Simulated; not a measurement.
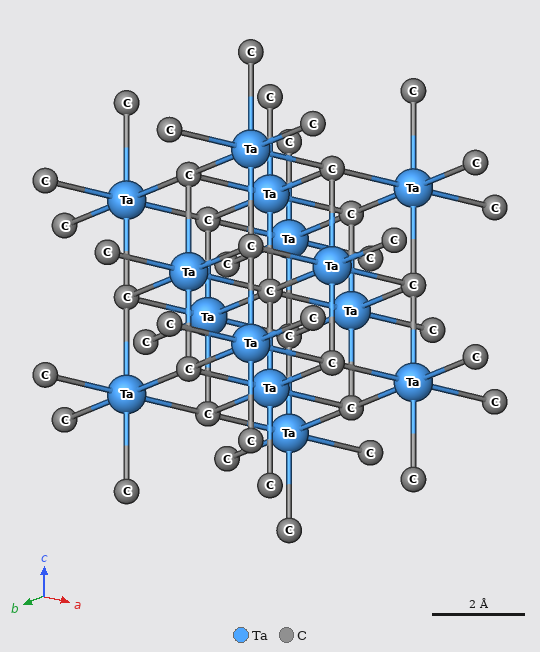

Reference structure: a crystal of TaC (set up in Fm-3m). A ball-and-stick model of the conventional cell (4 times the calculation's cell), seen from a free direction. Lengths and directions refer to the drawn axes.

All numbers below come from an electronic-structure code, DFT, PBEsol, PAW with the program's default frozen-core files, scalar-relativistic. Set-up: plane-wave cutoff 420 eV; k-point mesh 13 × 13 × 13; occupations fermi dirac; smearing width 0.08 eV; no spin polarisation.

Now this is done to it. The cell is strained by +2.0 % along c and none across it (volume +2.0 %), the atoms keeping their fractional coordinates. No relaxation follows.

**What is the effect?**

Some distances before and after: C–Ta 2.227 → 2.227 to 2.272 Å. The space group (tolerance 0.01 Å) goes from Fm-3m (No. 225) to I4/mmm (No. 139). The energy rises by 14.8 meV per atom. Pressure: −3.2 GPa before, −9.2 GPa after. The principal stresses (compression positive) are −17.2 GPa along c and −5.3 GPa across it. All forces vanish by symmetry.

Drawn alike, the variant:

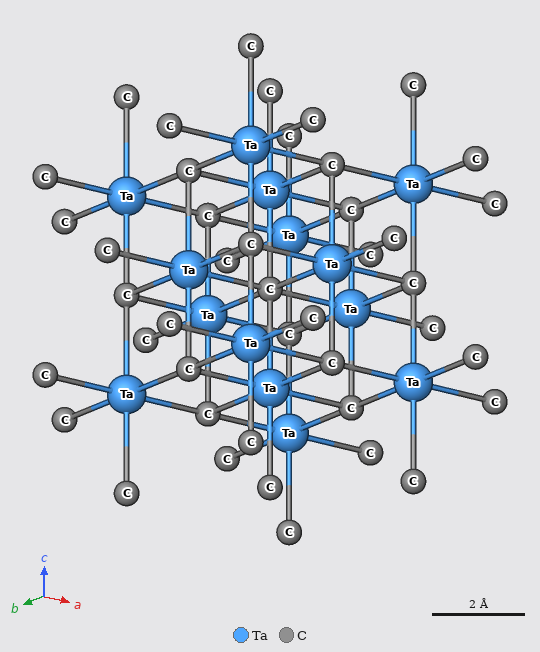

Cost: of two timed runs behind this (inputs of 2 atoms), the shorter took 4.2 s of wall time and the longer 18 s, on one thread of Intel Xeon Platinum 8488C (Sapphire Rapids). Launch command: `dft run input.yaml --threads 1 --pin off --max-ram 3072MiB --backend cpu --events-out ev --progress --plain --runs-dir out`. The hosts were shared with other jobs. The program was a development build.
